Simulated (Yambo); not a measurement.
System: rocksalt NaH, space group Fm-3m (No. 225), 2 atoms in the primitive cell; cubic a = 4.880 Å. Starting point: PBEsol, PseudoDojo 0.4.1 SR PBEsol standard, no spin polarisation, no spin-orbit coupling, 6×6×6 k mesh, 1197 eV cutoff, fixed occupations (Yambo 5.3.0). Many-body step: HF with cutoff of exchange and Vxc 88 Ry.

In PBEsol the smallest gap over these k points is 3.57 eV, with direct gaps of 4.41 eV at L, 4.53 eV at X and 5.01 eV at (0.17, −0.50, −0.33).

What does HF give?

Answer. Over the k points that were corrected, the smallest gap goes from 3.57 eV in PBEsol ((0.17, −0.50, −0.33) to L) to 11.29 eV in HF ((0.17, −0.50, −0.33) to L), a change of +7.72 eV (+216 %). Counted from the valence top, the lowest empty level moves by +7.72 eV at L, +7.83 eV at X and +8.00 eV at (0.17, −0.50, −0.33); over the 16 points that were corrected the shifts run from +7.72 to +9.41 eV: a spread of 1.69 eV on a mean of 8.17 eV, so one scissor shift doesn't describe this level. Only two empty levels a point were corrected, so a higher one could drop under them. The top filled level also moves against the valence top, by −1.22 eV at Γ. Down to 3.6 eV under the top, the filled levels drop by about 0.33 eV more for each eV of depth, so the valence band is stretched by about 33 %.

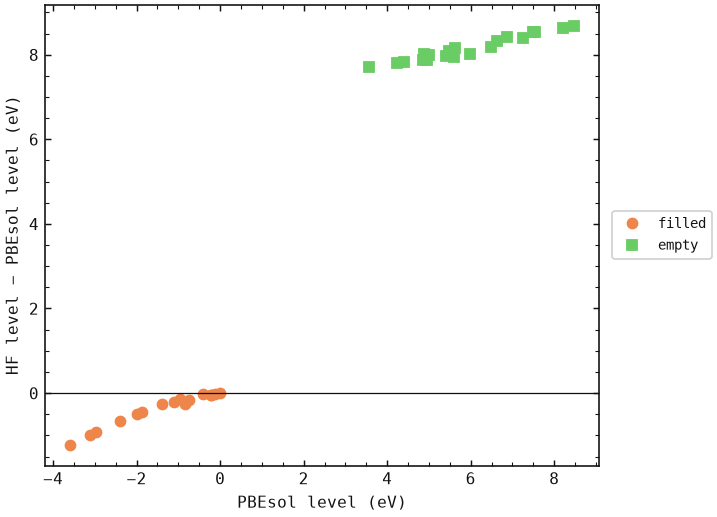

Change of each level from PBEsol to HF against its PBEsol energy, both sets counted from their own valence top. Levels over 8 eV under the top or 5 eV above the conduction bottom aren't drawn.

```csv
k point,PBEsol direct gap (eV),HF direct gap (eV)
L,4.41,12.38
X,4.53,12.38
"(0.17, −0.50, −0.33)",5.01,13.01
```

Hartree-Fock has no screening and overstates gaps by far. The k mesh is thin for exact exchange.

Cost: a run of the Yambo calculation behind this (2 atoms in its input) took 20 s on one thread of Arm Neoverse V1. The host was shared with other jobs. The ground-state run before it isn't counted.
